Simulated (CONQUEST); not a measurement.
**Run report: Cu, band-structure run**

- system: Cu (Immm, 2 atoms in the cell)
- method: Kohn-Sham DFT of a periodic cell, WC, PseudoDojo NC PBEsol, spin-polarised (CONQUEST 1.3)

The structure derives from a Materials Project entry. It belongs to a series of runs on one base structure; here: edges of the box strained at random at fixed volume.

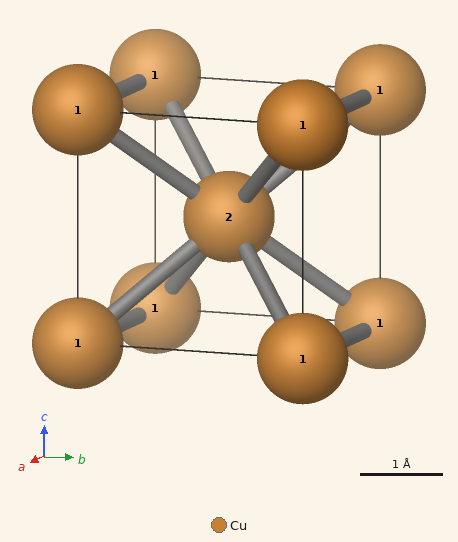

**Figure 1.** The input geometry (ball-and-stick view of the cell of the calculation, seen slightly off an axis; atoms are numbered from 1 in the order of the input).

Results in brief:

| quantity | value |
| --- | --- |
| outcome | converged |
| space group (tolerance 0.01 Å) | Immm (71) |
| electrons treated | 38 |
| Fermi energy of the self-consistent step | −2.402 eV |
| gap on the band path | 0.00 eV |
| net moment of the cell | 0.00 μB |
| hardware | 1 thread of AMD EPYC (Zen 5), 64 GiB of memory available, shared host |
| wall time | 4.2 s |
| peak memory | 0.24 GiB |

Further notes kept with the run: read_and_write: Functional in input file differs to pseudopotential but proceeding: 104 -116133. Points of doubt noted for this run: potential of other functional; small atomic basis.

Input:
```
IO.Title Cu
IO.Coordinates coords.dat
IO.FractionalAtomicCoords T
IO.Iprint 2
IO.Iprint_init 1
General.NumberOfSpecies 2
General.PseudopotentialType hamann
General.FunctionalType 104
General.DifferentFunctional T
AtomMove.TypeOfRun static
AtomMove.FullStress T
Grid.GridCutoff 120
DM.SolutionMethod diagon
Diag.MPMesh F
Diag.kT 0.00367493
minE.SCTolerance 1e-6
SC.MaxIters 100
Spin.SpinPolarised T
Spin.FixSpin F
SC.LinearMixingFactor 0.3
SC.MaxPulay 8
minE.SelfConsistent F
General.LoadRho T
Diag.KspaceLines T
Diag.NumKptLines 12
Diag.NumKpts 10
IO.writeDOS T
%block ChemicalSpeciesLabel
1 63.550 Cu_1
2 63.550 Cu_2
%endblock
%block Cu_1
Atom.SpinNeUp 9.8000
Atom.SpinNeDn 9.2000
%endblock
%block Cu_2
Atom.SpinNeUp 9.2000
Atom.SpinNeDn 9.8000
%endblock
%block Diag.KpointLines
0.000000 0.000000 0.000000
-0.500000 0.000000 0.000000
-0.500000 0.000000 0.000000
-0.500000 0.000000 -0.500000
-0.500000 0.000000 -0.500000
0.000000 0.000000 -0.500000
0.000000 0.000000 -0.500000
0.000000 0.000000 0.000000
0.000000 0.000000 0.000000
0.000000 -0.500000 0.000000
0.000000 -0.500000 0.000000
-0.500000 -0.500000 0.000000
-0.500000 -0.500000 0.000000
-0.500000 -0.500000 -0.500000
-0.500000 -0.500000 -0.500000
0.000000 -0.500000 -0.500000
0.000000 -0.500000 -0.500000
0.000000 -0.500000 0.000000
0.000000 0.000000 -0.500000
0.000000 -0.500000 -0.500000
-0.500000 -0.500000 0.000000
-0.500000 0.000000 0.000000
-0.500000 0.000000 -0.500000
-0.500000 -0.500000 -0.500000
%endblock
```

Launch command:
```bash
Conquest (self-consistent run, then this one in the same folder)
```

The program's output:
```
Simulation cell dimensions:     4.9901 a0 x     5.6140 a0 x     5.5203 a0

      Atomic coordinates (a0)
         Atom         X         Y         Z  Species
            1    0.0000    0.0000    0.0000        1
            2    2.4950    2.8070    2.7601        2
    Using
        This calculation includes non-local pseudopotentials,
         with a maximum core radius of      7.03180871

    Job title: Cu
    Job to be run: static calculation

    Ground state search:
      Support functions represented with PAO basis
      1:1 PAO to SF mapping
      Spin-polarised electrons; population difference free
      Solving for the K matrix using diagonalisation
      Using Fermi-Dirac smearing

    Integration grid size:     32 x   32 x   32

    Integration grid spacing:  0.156 a0 x 0.175 a0 x 0.173 a0

    Number of species:  2
    --------------------------------------------------------
    |   #  mass (au)  Charge (e)  SF Rad (a0)  NSF  Label  |
    --------------------------------------------------------
    |   1     63.550      19.000        7.368   10  Cu_1   |
    |   2     63.550      19.000        7.368   10  Cu_2   |
    --------------------------------------------------------

    The functional used will be GGA WC

           radial cut-off to be used is taken to be max PAO cut-off radius for this species:    7.031809

           greatest ang. mom. for making density from PAOs:  2

           radial cut-off to be used is taken to be max PAO cut-off radius for this species:    7.031809

           greatest ang. mom. for making density from PAOs:  2
    Minimum blocs/proc is      512. Maximum blocs/proc is      512
    set_atom_dens: In set_atomic_density, electrons (spin=1):      19.000000000000
    set_atom_dens: In set_atomic_density, electrons (spin=2):      19.000000000000
 matrix_size & matrix_size_padH =           20          20

    Screened ion int: energy:    -327.545754550968 Ha

          Harris-Foulkes Energy            :      -378.997412378924651 Ha
          GroundState Energy (E-(1/2)TS)   :      -378.997471119306226 Ha
          Free Energy (E-TS)               :      -378.997529859687859 Ha
          DFT Total Energy                 :      -378.683633899741494 Ha
          Total number of electrons        :        38.000005585770573
          Number of electrons spin up      :        19.000002792885283
          Number of electrons spin down    :        19.000002792885290
          Spin polarisation (NeUP - NeDN)  :        -0.000000000000007
      | Number of electrons (u/d)=        19.000003       19.000003
      |* band energy as 2Tr[K.H] =       -54.083037824248819 Ha
      |  screened ion-ion energy =      -327.545754550968127 Ha
      |  Ha correction           =         0.860585355240974 Ha
      |  XC correction           =         1.770794641051339 Ha
      | GS Energy as E-(1/2)TS   =      -378.997471119306226 Ha
      | Free Energy as E-TS      =      -378.997529859687859 Ha
      |* Harris-Foulkes energy   =      -378.997412378924651 Ha
      |* DFT total energy        =      -378.683633899741494 Ha
      |  estimated accuracy      =        -0.313778479183156 Ha
    get_E_and_F: Change in energy during last step of electronic optimisation:  0.00000E+00

    BIBLIOGRAPHY: Please consider citing the following references in the conquest.bib file

    CONQUEST:         Bowler2002pt, Miyazaki2004, Nakata2020
    Basis:            Bowler2019
    DM:               Bowler:2006xr
    Pseudopotentials: Hamann2013, Bowler2019
    XC functional:    Wu2006

    Warnings written to file Conquest_warnings; please check
```

File coords.dat:
```
    4.9900504889     0.0000000000     0.0000000000
    0.0000000000     5.6140304964     0.0000000000
    0.0000000000     0.0000000000     5.5202566169
2
  0.0000000000   0.0000000000   0.0000000000 1 T T T
  0.5000000000   0.5000000000   0.5000000000 2 T T T
```
